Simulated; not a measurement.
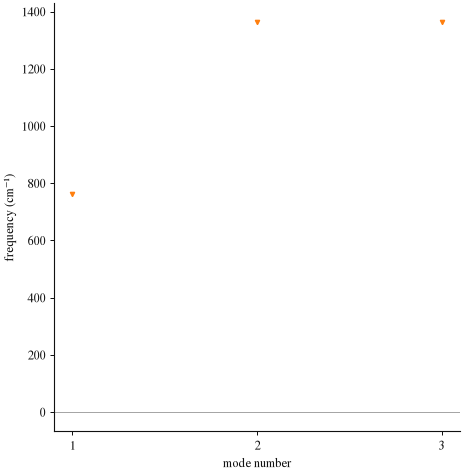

**Figure.** Zone-centre optical phonon frequencies (the three acoustic modes are left out) for BN, space group Fmm2 (No. 42).

No frequency is imaginary, so the structure is stable to these displacements (zone-boundary modes weren't tested here). The highest mode lies at 1362.3 cm⁻¹ (without the field of polar modes). The optical modes lie at 762.2, 1362.1, 1362.3 cm⁻¹.

Method: harmonic phonon frequencies at the zone centre with atoms at rest in the given cell, without the long-range term of polar modes, the three translations left out, imaginary frequencies are negative; plane waves with PAW datasets, Γ-centred k mesh. Level: PBEsol, no spin polarisation.

- wave cutoff: 420 eV
- k mesh: 12×12×12
- occupations: fixed
- volume relative to the relaxed cell: 1.02
- phonon method: linear response

The given structure:
```cif
data_structure
_symmetry_space_group_name_H-M 'P 1'
_symmetry_Int_Tables_number 1
_cell_length_a 4.2369
_cell_length_b 2.5040
_cell_length_c 3.8496
_cell_angle_alpha 80.633
_cell_angle_beta 35.669
_cell_angle_gamma 63.697
_cell_volume 19.77
loop_
_atom_site_label
_atom_site_type_symbol
_atom_site_fract_x
_atom_site_fract_y
_atom_site_fract_z
_atom_site_occupancy
B1 B 0.00006 0.00006 0.99994 1
N1 N 0.66664 0.66664 0.33336 1
```

Time and hardware: the PBEsol phonon run behind this took 4.8 min of wall time on one thread of Intel Xeon at 2.5 GHz (Skylake/Cascade Lake), with a peak memory of 0.76 GiB. Launch command: `dft run input.yaml --threads 1 --pin off --max-ram 3072MiB --backend cpu --events-out ev --progress --plain --runs-dir out`. The host was shared, so the time is rough. The program was a development build.
